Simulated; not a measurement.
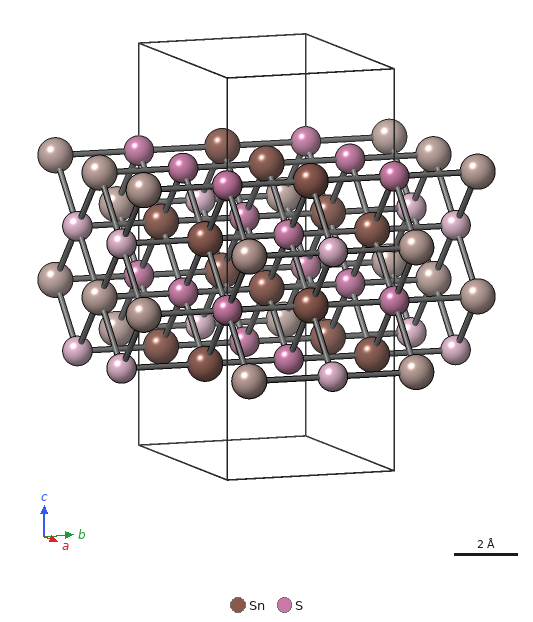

**Figure 1.** The input geometry (ball-and-stick view of the 2 × 1 repeat of the cell, with the vacuum cut short, seen slightly off an axis; neighbours outside the cell are drawn fainter). An atom can appear more than once, as a periodic image. Near neighbours in the periodic cell (some may lie outside the picture): Sn has 4 S at 2.87 Å; S has 4 Sn at 2.87 Å; Sn has 6 S at 2.87 Å; S has 6 Sn at 2.87 Å.

Geometry relaxation, with input and output: SnS (part 1 of 2)

The run: geometry relaxation of SnS (slab, 8 atoms in the cell). Method and program: DFT PBEsol, scalar-relativistic, plane waves, PAW, no spin polarisation.

The structure derives from an entry of the Crystallography Open Database. The input holds or restrains some coordinates. It belongs to a series of runs on one base structure; here: clean slab, lower half held.

### The program's output
```
Engine: dft, aarch64-unknown-linux-gnu
Pseudopotentials: kind: paw
Pseudopotential: Sn, paw, valence charge 14, recommended cutoff 420 eV (normal), Sn.paw
Pseudopotential: S, paw, valence charge 6, recommended cutoff 420 eV (normal), S.paw
Functional definition: PBEsol
  exchange = pbesol_x
  correlation = pbesol_c
Crystal: 8 atoms, lattice volume = 537.771 Å³
Basis set: ecut = 420 eV, 10527 PW (Γ), exchange–correlation on 60×80×320 points (8 copies of the dense FFT grid, shifted against one another)
Bands: 48, of which v1, the nominal top of the filled ones, is band 40 counted from 1 (39 counted from 0)
Symmetry: 4 space group operations
k-points: 12 of 35
Non-local potential: Sn, projectors of the file, l = 0: 2, l = 1: 2, l = 2: 2, l = 3: 2
Non-local potential: S, projectors of the file, l = 0: 2, l = 1: 2, l = 2: 2
PAW form: soft (Blöchl's): semilocal exchange-correlation on the pseudo side does not see the compensation charge
PAW frozen core: Sn, regenerated for the run's functional, and the local potential with it (the file was generated under x = pbe(κ = 0.804, μ = 0.2195149727645171), c = pbe(β = 0.06672455060314922))
PAW frozen core: S, regenerated for the run's functional, and the local potential with it (the file was generated under x = pbe(κ = 0.804, μ = 0.2195149727645171), c = pbe(β = 0.06672455060314922))
PAW one-centre angular grid: Sn, 590 points (default); XC on 64 Gauss nodes
PAW one-centre angular grid: S, 110 points (default); XC on 64 Gauss nodes
Initial density: superposition of atomic densities (neutral atoms: chi_scale 0, normalization atom), corrected by the library's trained network
Initial wavefunctions: pseudopotential atomic-orbital guess
Functional: x = pbesol(κ = 0.804, μ = 0.12345679012345678), c = pbesol(β = 0.046)
SCF iter   1: F=—  HF=-27340.683138 eV  |F-HF|=—  |Δ(HF+E_count)|=         —  Δρ=2.29e-3  dr2=3.89e-2  ethr=1.77e-3  p=0.000 e·Å  D=4.46e-14 V/Å  ΔV_dip=-0.00 eV  dr2_dipole=2.27e-8  V_vac-E_F(+/−)=4.29/4.29 eV  ⟨swp⟩=9.0  Hψ=2506  notcnv=0  defer=1
efield: sawtooth ramp at fractional position 0.9800 (placed from the atoms, in the widest stretch of the axis that holds none; the zero of the levels goes with the place), width 0.0400; the density the first Hamiltonian is built on has a dipole p = 0.000 e·Å; the dipole correction subtracts the counter field D = 4.46e-14 V/Å, which shifts the + side's vacuum level by -0.00 eV against the − side's; the planar-averaged density in the ramp window peaks in size at 1.2e-6 e/Å³
preconditioner: auto → Resta (q_TF=auto, 1.986 Å⁻¹)  ε∞=1.8  [insulator: Δε(μ)=0.542 eV  Ē_g=15.739 eV  σ=0.050 eV  W_gap=1.00  n_scr=78 (ndim 8)  ℏωp=14.3 eV  f_vac=0.578  D(μ)=0.00/eV (n_scr^D=0)  ε∞_Penn≈1.8  vacuum switching on, ρ_ref=1.8e-2 e/Å³]
SCF iter   2: F=—  HF=-27340.673119 eV  |F-HF|=—  |Δ(HF+E_count)|=   1.00e-2  Δρ=8.25e-4  dr2=5.47e-3  ethr=4.86e-5  p=0.000 e·Å  D=3.47e-5 V/Å  ΔV_dip=-0.00 eV  dr2_dipole=5.47e-7  V_vac-E_F(+/−)=4.31/4.31 eV  ⟨swp⟩=2.0  Hψ=913  notcnv=0  defer=23
SCF iter   3: F=—  HF=-27340.673149 eV  |F-HF|=—  |Δ(HF+E_count)|=   3.01e-5  Δρ=4.36e-4  dr2=3.51e-3  ethr=6.84e-6  p=-0.000 e·Å  D=-1.52e-4 V/Å  ΔV_dip=0.00 eV  dr2_dipole=9.21e-6  V_vac-E_F(+/−)=4.27/4.27 eV  ⟨swp⟩=2.7  Hψ=984  notcnv=0  defer=23
SCF iter   4: F=—  HF=-27340.673044 eV  |F-HF|=—  |Δ(HF+E_count)|=   1.05e-4  Δρ=2.23e-4  dr2=1.34e-3  ethr=4.39e-6  p=0.001 e·Å  D=4.01e-4 V/Å  ΔV_dip=-0.01 eV  dr2_dipole=6.44e-5  V_vac-E_F(+/−)=4.29/4.30 eV  ⟨swp⟩=2.0  Hψ=670  notcnv=0  defer=27
SCF iter   5: F=—  HF=-27340.672996 eV  |F-HF|=—  |Δ(HF+E_count)|=   4.81e-5  Δρ=1.11e-4  dr2=6.44e-4  ethr=1.68e-6  p=-0.002 e·Å  D=-8.09e-4 V/Å  ΔV_dip=0.02 eV  dr2_dipole=2.60e-4  V_vac-E_F(+/−)=4.29/4.27 eV  ⟨swp⟩=2.0  Hψ=659  notcnv=0  defer=33
SCF iter   6: F=—  HF=-27340.672959 eV  |F-HF|=—  |Δ(HF+E_count)|=   3.67e-5  Δρ=6.78e-5  dr2=1.13e-4  ethr=8.05e-7  p=0.001 e·Å  D=3.25e-4 V/Å  ΔV_dip=-0.01 eV  dr2_dipole=4.24e-5  V_vac-E_F(+/−)=4.27/4.28 eV  ⟨swp⟩=2.0  Hψ=638  notcnv=0  defer=33
SCF iter   7: F=-27340.672944 eV  HF=-27340.672961 eV  |F-HF|=1.61e-5  |Δ(HF+E_count)|=   1.03e-6  Δρ=3.33e-5  dr2=1.97e-5  ethr=2.81e-8  p=0.000 e·Å  D=1.29e-4 V/Å  ΔV_dip=-0.00 eV  dr2_dipole=6.51e-6  V_vac-E_F(+/−)=4.28/4.28 eV  ⟨swp⟩=18.8  Hψ=5739  notcnv=0
SCF 1 converged in 7 iterations: F = -27340.672944 eV  dr2 = 1.97e-5
  greatest PAW one-centre occupation: 0.993 electrons in one spin orbital (limit 2), on the Sn atom at site 4 (counted from 0), in its partial waves of l = 2
relax step   1: F+E_penalty+E_count = -27340.67294445 eV  Δ(F+E_penalty+E_count) = +0.000e0 eV  max|allowed force component| = 1.244e0 eV/Å  Δτ_max = 0.0000 Å  (7 SCF iters, dr2 threshold 2.25e-5 eV, accepted)
Initial density: handed on by an earlier stage of this run
Initial wavefunctions: those handed on with the density
iter 1 solved again at ethr=2.92e-4 eV; its pass at ethr=3.10e-3 eV (dr2=2.34e-1 eV) is discarded
SCF iter   1: F=—  HF=-27341.071834 eV  |F-HF|=—  |Δ(HF+E_count)|=         —  Δρ=3.63e-3  dr2=2.32e-1  ethr=2.92e-4  p=0.000 e·Å  D=1.29e-4 V/Å  ΔV_dip=-0.00 eV  dr2_dipole=1.75e-2  V_vac-E_F(+/−)=4.24/4.25 eV  ⟨swp⟩=1.4  Hψ=2360  notcnv=0  defer=37
efield: sawtooth ramp at fractional position 0.9800 (handed on by an earlier solve), width 0.0400; the density the first Hamiltonian is built on has a dipole p = 0.000 e·Å; the dipole correction subtracts the counter field D = 1.29e-4 V/Å, which shifts the + side's vacuum level by -0.00 eV against the − side's; the planar-averaged density in the ramp window peaks in size at 4.2e-8 e/Å³
preconditioner: auto → Resta (q_TF=auto, 1.986 Å⁻¹)  ε∞=1.8  [insulator: Δε(μ)=0.695 eV  Ē_g=15.897 eV  σ=0.050 eV  W_gap=1.00  n_scr=78 (ndim 8)  ℏωp=14.3 eV  f_vac=0.585  D(μ)=0.00/eV (n_scr^D=0)  ε∞_Penn≈1.8  vacuum switching on, ρ_ref=1.8e-2 e/Å³]
SCF iter   2: F=—  HF=-27341.060622 eV  |F-HF|=—  |Δ(HF+E_count)|=   1.12e-2  Δρ=2.91e-3  dr2=4.11e-1  ethr=2.90e-4  p=0.089 e·Å  D=3.00e-2 V/Å  ΔV_dip=-0.69 eV  dr2_dipole=1.77e-1  V_vac-E_F(+/−)=3.89/4.58 eV  ⟨swp⟩=3.6  Hψ=1089  notcnv=0  defer=37  recentre
SCF iter   3: F=—  HF=-27341.040531 eV  |F-HF|=—  |Δ(HF+E_count)|=   2.01e-2  Δρ=2.13e-3  dr2=2.00e-1  ethr=2.90e-4  p=-0.028 e·Å  D=-9.54e-3 V/Å  ΔV_dip=0.22 eV  dr2_dipole=7.66e-2  V_vac-E_F(+/−)=4.32/4.10 eV  ⟨swp⟩=3.0  Hψ=881  notcnv=0  defer=42
SCF iter   4: F=—  HF=-27341.015441 eV  |F-HF|=—  |Δ(HF+E_count)|=   2.51e-2  Δρ=9.39e-4  dr2=6.71e-3  ethr=2.50e-4  p=0.020 e·Å  D=6.71e-3 V/Å  ΔV_dip=-0.15 eV  dr2_dipole=5.78e-4  V_vac-E_F(+/−)=4.17/4.32 eV  ⟨swp⟩=2.3  Hψ=683  notcnv=0  defer=42
SCF iter   5: F=—  HF=-27341.014777 eV  |F-HF|=—  |Δ(HF+E_count)|=   6.64e-4  Δρ=4.21e-4  dr2=1.31e-3  ethr=8.38e-6  p=0.015 e·Å  D=4.96e-3 V/Å  ΔV_dip=-0.11 eV  dr2_dipole=2.60e-6  V_vac-E_F(+/−)=4.16/4.27 eV  ⟨swp⟩=2.0  Hψ=800  notcnv=0  defer=42
SCF iter   6: F=—  HF=-27341.014726 eV  |F-HF|=—  |Δ(HF+E_count)|=   5.13e-5  Δρ=1.57e-4  dr2=1.05e-4  ethr=1.64e-6  p=0.014 e·Å  D=4.66e-3 V/Å  ΔV_dip=-0.11 eV  dr2_dipole=3.17e-7  V_vac-E_F(+/−)=4.17/4.28 eV  ⟨swp⟩=2.0  Hψ=693  notcnv=0  defer=42
SCF iter   7: F=-27341.014738 eV  HF=-27341.014744 eV  |F-HF|=6.15e-6  |Δ(HF+E_count)|=   1.81e-5  Δρ=4.64e-5  dr2=1.73e-5  ethr=1.21e-7  p=0.013 e·Å  D=4.46e-3 V/Å  ΔV_dip=-0.10 eV  dr2_dipole=1.43e-7  V_vac-E_F(+/−)=4.17/4.28 eV  ⟨swp⟩=20.5  Hψ=6094  notcnv=0
SCF 2 converged in 7 iterations: F = -27341.014738 eV  dr2 = 1.73e-5
relax step   2: F+E_penalty+E_count = -27341.01473762 eV  Δ(F+E_penalty+E_count) = -3.418e-1 eV  max|allowed force component| = 2.963e-1 eV/Å  Δτ_max = 0.1987 Å  (7 SCF iters, dr2 threshold 9.67e-5 eV, accepted)
SCF iter   1: F=—  HF=-27341.076724 eV  |F-HF|=—  |Δ(HF+E_count)|=         —  Δρ=2.73e-3  dr2=6.34e-2  ethr=2.15e-3  p=0.013 e·Å  D=4.46e-3 V/Å  ΔV_dip=-0.10 eV  dr2_dipole=7.13e-3  V_vac-E_F(+/−)=4.20/4.30 eV  ⟨swp⟩=5.5  Hψ=1546  notcnv=0  defer=8
efield: sawtooth ramp at fractional position 0.9800 (handed on by an earlier solve), width 0.0400; the density the first Hamiltonian is built on has a dipole p = 0.013 e·Å; the dipole correction subtracts the counter field D = 4.46e-3 V/Å, which shifts the + side's vacuum level by -0.10 eV against the − side's; the planar-averaged density in the ramp window peaks in size at 2.3e-8 e/Å³
preconditioner: auto → Resta (q_TF=auto, 1.986 Å⁻¹)  ε∞=1.8  [insulator: Δε(μ)=0.841 eV  Ē_g=15.825 eV  σ=0.050 eV  W_gap=1.00  n_scr=78 (ndim 8)  ℏωp=14.3 eV  f_vac=0.578  D(μ)=0.00/eV (n_scr^D=0)  ε∞_Penn≈1.8  vacuum switching on, ρ_ref=1.8e-2 e/Å³]
SCF iter   2: F=—  HF=-27341.081969 eV  |F-HF|=—  |Δ(HF+E_count)|=   5.24e-3  Δρ=1.75e-3  dr2=1.53e-1  ethr=7.93e-5  p=-0.043 e·Å  D=-1.44e-2 V/Å  ΔV_dip=0.33 eV  dr2_dipole=7.32e-2  V_vac-E_F(+/−)=4.36/4.03 eV  ⟨swp⟩=2.9  Hψ=936  notcnv=0  defer=39
SCF iter   3: F=—  HF=-27341.075154 eV  |F-HF|=—  |Δ(HF+E_count)|=   6.81e-3  Δρ=1.57e-3  dr2=9.33e-2  ethr=7.93e-5  p=0.043 e·Å  D=1.46e-2 V/Å  ΔV_dip=-0.34 eV  dr2_dipole=4.06e-2  V_vac-E_F(+/−)=4.07/4.41 eV  ⟨swp⟩=3.2  Hψ=814  notcnv=0  defer=39
SCF iter   4: F=—  HF=-27341.067114 eV  |F-HF|=—  |Δ(HF+E_count)|=   8.04e-3  Δρ=7.61e-4  dr2=1.65e-2  ethr=7.93e-5  p=0.023 e·Å  D=7.80e-3 V/Å  ΔV_dip=-0.18 eV  dr2_dipole=6.29e-3  V_vac-E_F(+/−)=4.11/4.29 eV  ⟨swp⟩=1.2  Hψ=674  notcnv=0  defer=39
SCF iter   5: F=—  HF=-27341.065579 eV  |F-HF|=—  |Δ(HF+E_count)|=   1.54e-3  Δρ=2.40e-4  dr2=1.38e-3  ethr=2.07e-5  p=0.014 e·Å  D=4.69e-3 V/Å  ΔV_dip=-0.11 eV  dr2_dipole=2.48e-4  V_vac-E_F(+/−)=4.14/4.25 eV  ⟨swp⟩=2.1  Hψ=621  notcnv=0  defer=39
SCF iter   6: F=—  HF=-27341.065599 eV  |F-HF|=—  |Δ(HF+E_count)|=   2.05e-5  Δρ=6.48e-5  dr2=2.55e-5  ethr=1.73e-6  p=0.013 e·Å  D=4.21e-3 V/Å  ΔV_dip=-0.10 eV  dr2_dipole=8.85e-7  V_vac-E_F(+/−)=4.13/4.23 eV  ⟨swp⟩=2.0  Hψ=642  notcnv=0  defer=39
iter 7 did not close the SCF: its close was put off until two iterations running show no level that it waits for move by more than its bar (scf_convergence_deferred on its scf_iter line)
SCF iter   7: F=-27341.065607 eV  HF=-27341.065606 eV  |F-HF|=8.87e-7  |Δ(HF+E_count)|=   6.59e-6  Δρ=2.50e-5  dr2=3.96e-6  ethr=6.86e-9  p=0.013 e·Å  D=4.28e-3 V/Å  ΔV_dip=-0.10 eV  dr2_dipole=8.34e-11  V_vac-E_F(+/−)=4.13/4.23 eV  ⟨swp⟩=20.3  Hψ=6278  notcnv=0
iter 8 did not close the SCF: its close was put off until two iterations running show no level that it waits for move by more than its bar (scf_convergence_deferred on its scf_iter line)
SCF iter   8: F=-27341.065607 eV  HF=-27341.065607 eV  |F-HF|=1.01e-7  |Δ(HF+E_count)|=   1.60e-6  Δρ=7.23e-6  dr2=3.39e-7  ethr=4.95e-9  p=0.013 e·Å  D=4.34e-3 V/Å  ΔV_dip=-0.10 eV  dr2_dipole=2.23e-9  V_vac-E_F(+/−)=4.13/4.23 eV  ⟨swp⟩=10.6  Hψ=4753  notcnv=0
SCF iter   9: F=-27341.065608 eV  HF=-27341.065608 eV  |F-HF|=1.79e-8  |Δ(HF+E_count)|=   1.91e-7  Δρ=2.12e-6  dr2=2.58e-8  ethr=4.23e-10  p=0.013 e·Å  D=4.36e-3 V/Å  ΔV_dip=-0.10 eV  dr2_dipole=1.15e-9  V_vac-E_F(+/−)=4.13/4.23 eV  ⟨swp⟩=8.1  Hψ=4301  notcnv=0
SCF 3 converged in 9 iterations: F = -27341.065608 eV  dr2 = 2.58e-8
relax step   3: F+E_penalty+E_count = -27341.06560759 eV  Δ(F+E_penalty+E_count) = -5.087e-2 eV  max|allowed force component| = 1.148e-1 eV/Å  Δτ_max = 0.1943 Å  (9 SCF iters, dr2 threshold 5.49e-6 eV, accepted)
SCF iter   1: F=—  HF=-27341.073543 eV  |F-HF|=—  |Δ(HF+E_count)|=         —  Δρ=1.26e-3  dr2=1.50e-2  ethr=1.63e-4  p=0.013 e·Å  D=4.36e-3 V/Å  ΔV_dip=-0.10 eV  dr2_dipole=2.35e-3  V_vac-E_F(+/−)=4.15/4.25 eV  ⟨swp⟩=5.3  Hψ=1498  notcnv=0  defer=36
efield: sawtooth ramp at fractional position 0.9800 (handed on by an earlier solve), width 0.0400; the density the first Hamiltonian is built on has a dipole p = 0.013 e·Å; the dipole correction subtracts the counter field D = 4.36e-3 V/Å, which shifts the + side's vacuum level by -0.10 eV against the − side's; the planar-averaged density in the ramp window peaks in size at 5.0e-8 e/Å³
preconditioner: auto → Resta (q_TF=auto, 1.986 Å⁻¹)  ε∞=1.8  [insulator: Δε(μ)=0.896 eV  Ē_g=15.829 eV  σ=0.050 eV  W_gap=1.00  n_scr=78 (ndim 8)  ℏωp=14.3 eV  f_vac=0.577  D(μ)=0.00/eV (n_scr^D=0)  ε∞_Penn≈1.8  vacuum switching on, ρ_ref=1.8e-2 e/Å³]
SCF iter   2: F=—  HF=-27341.074489 eV  |F-HF|=—  |Δ(HF+E_count)|=   9.46e-4  Δρ=7.35e-4  dr2=3.07e-2  ethr=1.88e-5  p=-0.021 e·Å  D=-6.90e-3 V/Å  ΔV_dip=0.16 eV  dr2_dipole=1.50e-2  V_vac-E_F(+/−)=4.29/4.13 eV  ⟨swp⟩=2.8  Hψ=920  notcnv=0  defer=34  recentre
SCF iter   3: F=—  HF=-27341.072115 eV  |F-HF|=—  |Δ(HF+E_count)|=   2.37e-3  Δρ=8.38e-4  dr2=1.01e-2  ethr=1.88e-5  p=0.014 e·Å  D=4.83e-3 V/Å  ΔV_dip=-0.11 eV  dr2_dipole=3.59e-3  V_vac-E_F(+/−)=4.16/4.27 eV  ⟨swp⟩=2.8  Hψ=760  notcnv=0  defer=34
SCF iter   4: F=—  HF=-27341.070892 eV  |F-HF|=—  |Δ(HF+E_count)|=   1.22e-3  Δρ=3.13e-4  dr2=5.54e-4  ethr=1.26e-5  p=0.003 e·Å  D=8.71e-4 V/Å  ΔV_dip=-0.02 eV  dr2_dipole=4.69e-5  V_vac-E_F(+/−)=4.19/4.21 eV  ⟨swp⟩=2.0  Hψ=650  notcnv=0  defer=34
SCF iter   5: F=—  HF=-27341.070875 eV  |F-HF|=—  |Δ(HF+E_count)|=   1.63e-5  Δρ=1.15e-4  dr2=7.58e-5  ethr=6.93e-7  p=0.004 e·Å  D=1.44e-3 V/Å  ΔV_dip=-0.03 eV  dr2_dipole=4.50e-7  V_vac-E_F(+/−)=4.19/4.22 eV  ⟨swp⟩=2.0  Hψ=701  notcnv=0  defer=34
SCF iter   6: F=—  HF=-27341.071073 eV  |F-HF|=—  |Δ(HF+E_count)|=   1.98e-4  Δρ=3.14e-5  dr2=5.54e-6  ethr=9.48e-8  p=0.005 e·Å  D=1.67e-3 V/Å  ΔV_dip=-0.04 eV  dr2_dipole=3.13e-8  V_vac-E_F(+/−)=4.18/4.22 eV  ⟨swp⟩=2.0  Hψ=712  notcnv=0  defer=34
SCF iter   7: F=—  HF=-27341.071074 eV  |F-HF|=—  |Δ(HF+E_count)|=   1.24e-6  Δρ=1.08e-5  dr2=6.49e-7  ethr=6.92e-9  p=0.005 e·Å  D=1.72e-3 V/Å  ΔV_dip=-0.04 eV  dr2_dipole=2.59e-9  V_vac-E_F(+/−)=4.18/4.22 eV  ⟨swp⟩=2.0  Hψ=864  notcnv=0  defer=34
SCF iter   8: F=-27341.071075 eV  HF=-27341.071074 eV  |F-HF|=1.60e-8  |Δ(HF+E_count)|=   2.69e-7  Δρ=3.97e-6  dr2=9.45e-8  ethr=1.25e-10  p=0.005 e·Å  D=1.73e-3 V/Å  ΔV_dip=-0.04 eV  dr2_dipole=4.99e-9  V_vac-E_F(+/−)=4.18/4.22 eV  ⟨swp⟩=17.9  Hψ=4950  notcnv=0
SCF 4 converged in 8 iterations: F = -27341.071075 eV  dr2 = 9.45e-8
relax step   4: F+E_penalty+E_count = -27341.07107451 eV  Δ(F+E_penalty+E_count) = -5.467e-3 eV  max|allowed force component| = 5.137e-2 eV/Å  Δτ_max = 0.0778 Å  (8 SCF iters, accepted)
SCF iter   1: F=—  HF=-27341.071321 eV  |F-HF|=—  |Δ(HF+E_count)|=         —  Δρ=3.06e-4  dr2=5.73e-4  ethr=9.96e-6  p=0.005 e·Å  D=1.73e-3 V/Å  ΔV_dip=-0.04 eV  dr2_dipole=2.61e-5  V_vac-E_F(+/−)=4.18/4.22 eV  ⟨swp⟩=3.0  Hψ=1451  notcnv=0  defer=36
efield: sawtooth ramp at fractional position 0.9800 (handed on by an earlier solve), width 0.0400; the density the first Hamiltonian is built on has a dipole p = 0.005 e·Å; the dipole correction subtracts the counter field D = 1.73e-3 V/Å, which shifts the + side's vacuum level by -0.04 eV against the − side's; the planar-averaged density in the ramp window peaks in size at 3.3e-8 e/Å³
preconditioner: auto → Resta (q_TF=auto, 1.986 Å⁻¹)  ε∞=1.8  [insulator: Δε(μ)=0.906 eV  Ē_g=15.825 eV  σ=0.050 eV  W_gap=1.00  n_scr=78 (ndim 8)  ℏωp=14.3 eV  f_vac=0.577  D(μ)=0.00/eV (n_scr^D=0)  ε∞_Penn≈1.8  vacuum switching on, ρ_ref=1.8e-2 e/Å³]
SCF iter   2: F=—  HF=-27341.071244 eV  |F-HF|=—  |Δ(HF+E_count)|=   7.75e-5  Δρ=1.97e-4  dr2=4.11e-4  ethr=7.16e-7  p=0.009 e·Å  D=3.04e-3 V/Å  ΔV_dip=-0.07 eV  dr2_dipole=8.80e-5  V_vac-E_F(+/−)=4.15/4.22 eV  ⟨swp⟩=2.0  Hψ=1128  notcnv=0  defer=36
SCF iter   3: F=—  HF=-27341.071293 eV  |F-HF|=—  |Δ(HF+E_count)|=   4.95e-5  Δρ=1.23e-4  dr2=8.16e-4  ethr=5.14e-7  p=0.004 e·Å  D=1.22e-3 V/Å  ΔV_dip=-0.03 eV  dr2_dipole=3.86e-4  V_vac-E_F(+/−)=4.17/4.20 eV  ⟨swp⟩=2.0  Hψ=683  notcnv=0  defer=36  recentre
SCF iter   4: F=—  HF=-27341.071211 eV  |F-HF|=—  |Δ(HF+E_count)|=   8.21e-5  Δρ=7.31e-5  dr2=1.39e-4  ethr=5.14e-7  p=0.009 e·Å  D=2.92e-3 V/Å  ΔV_dip=-0.07 eV  dr2_dipole=4.22e-5  V_vac-E_F(+/−)=4.16/4.22 eV  ⟨swp⟩=2.0  Hψ=659  notcnv=0  defer=36
SCF iter   5: F=—  HF=-27341.071199 eV  |F-HF|=—  |Δ(HF+E_count)|=   1.18e-5  Δρ=2.64e-5  dr2=3.83e-6  ethr=1.74e-7  p=0.008 e·Å  D=2.58e-3 V/Å  ΔV_dip=-0.06 eV  dr2_dipole=1.03e-7  V_vac-E_F(+/−)=4.16/4.22 eV  ⟨swp⟩=2.0  Hψ=620  notcnv=0  defer=36
SCF iter   6: F=—  HF=-27341.071404 eV  |F-HF|=—  |Δ(HF+E_count)|=   2.04e-4  Δρ=6.14e-6  dr2=2.28e-7  ethr=4.78e-9  p=0.008 e·Å  D=2.61e-3 V/Å  ΔV_dip=-0.06 eV  dr2_dipole=1.14e-10  V_vac-E_F(+/−)=4.16/4.22 eV  ⟨swp⟩=2.0  Hψ=1001  notcnv=0  defer=36
SCF iter   7: F=-27341.071404 eV  HF=-27341.071404 eV  |F-HF|=9.92e-9  |Δ(HF+E_count)|=   6.59e-8  Δρ=2.32e-6  dr2=2.68e-8  ethr=1.25e-10  p=0.008 e·Å  D=2.63e-3 V/Å  ΔV_dip=-0.06 eV  dr2_dipole=1.82e-9  V_vac-E_F(+/−)=4.16/4.22 eV  ⟨swp⟩=18.0  Hψ=4824  notcnv=0
SCF 5 converged in 7 iterations: F = -27341.071404 eV  dr2 = 2.68e-8
relax step   5: F+E_penalty+E_count = -27341.07140368 eV  Δ(F+E_penalty+E_count) = -3.292e-4 eV  max|allowed force component| = 1.193e-2 eV/Å  Δτ_max = 0.0223 Å  (7 SCF iters, accepted)
```

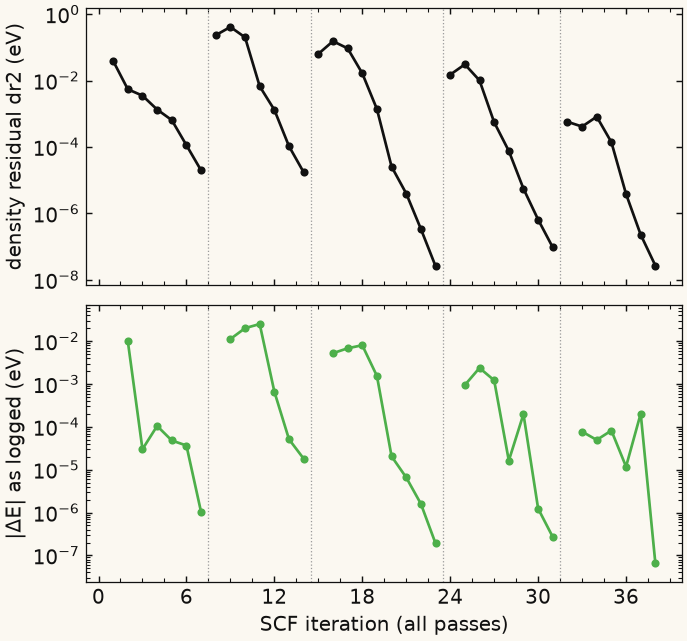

**Figure 2.** Convergence of the self-consistent field: density residual dr2 and size of the energy change against the SCF iteration. The dotted lines part the SCF passes of the relaxation: geometry steps, rejected trials and re-solves on a re-selected basis. The 5 passes take 7 to 9 iterations each, 38 in all.

Run time: a run of the PBEsol relaxation behind this (8 atoms in its input) took 38 s of wall time on 2 threads of AMD EPYC 9R45 (Zen 5), with a peak memory of 0.87 GiB. Command: `dft run input.yaml --threads 2 --pin off --max-ram 5120MiB --backend cpu --events-out ev --progress --plain --runs-dir out`. The host was shared, and the program was a development build.
